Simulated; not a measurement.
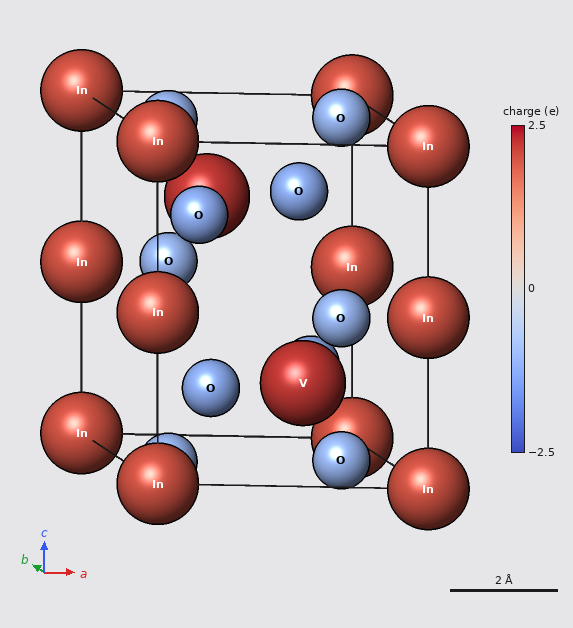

This spheres-only model is shown slightly off an axis. The outline marks the simulation cell. The atoms of this VInO4 cell are coloured by their Bader charge.

Results below were computed with DFT, PAW plane waves, PBE+U; the settings were a kinetic-energy cutoff of 420 eV, k-mesh 4×4×3, Fermi-Dirac smearing of 0.1 eV, U_eff = 5.93 eV on V d, collinear spins.

> Read the charges from the picture.

Most positive: V; most negative: O. Charges: about V +2.2 e; In +2.0 e; O -1.1 to -1.0 e.

The model is a measured structure from the Crystallography Open Database, scaled to 98.0 % of the listed volume; its atoms and cell weren't optimised. It was the input of a calculation with the program.

At this level of theory the cell isn't at rest (compressed, at 9 GPa and force components up to 0.9 eV/Å), so its distances can differ from those at equilibrium, the more so the softer the solid.

The run behind this (12 atoms in its input) took 87 s on 2 threads (processor not recorded). The program was a development build.
